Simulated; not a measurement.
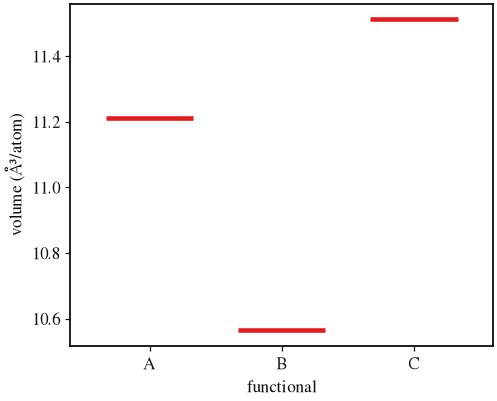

Plotted: volume by functional for FeCo, space group Pm-3m (No. 221). The labels are replaced by letters. In alphabetical order the cases are: LDA; PBE; PBE+D3(BJ).

The given structure:
```
CELL_PARAMETERS angstrom
2.85700 0.00000 0.00000
0.00000 2.85700 0.00000
0.00000 0.00000 2.85700
ATOMIC_POSITIONS crystal
Fe 0.50000 0.50000 0.50000
Co 0.00000 0.00000 0.00000
```

Method: volume and cell lengths of one structure relaxed by several density functionals; plane waves with PAW datasets, Γ-centred k mesh. All runs: collinear spin. The state reached is ferromagnetic.

occupations Gaussian; smearing width 0.1 eV.

The space group named is that of the starting cell.

> Which letter stands for which functional?

A: PBE+D3(BJ) (11.2 Å³/atom); B: LDA (10.6 Å³/atom); C: PBE (11.5 Å³/atom).

Time and hardware: 3 of the runs behind this (inputs of 2 atoms) needed 31 to 45 s of wall time each, on one thread of Arm Neoverse V1 or Intel Xeon 6975P-C (Granite Rapids). The hosts were shared, so the times are rough. The program was a development build.
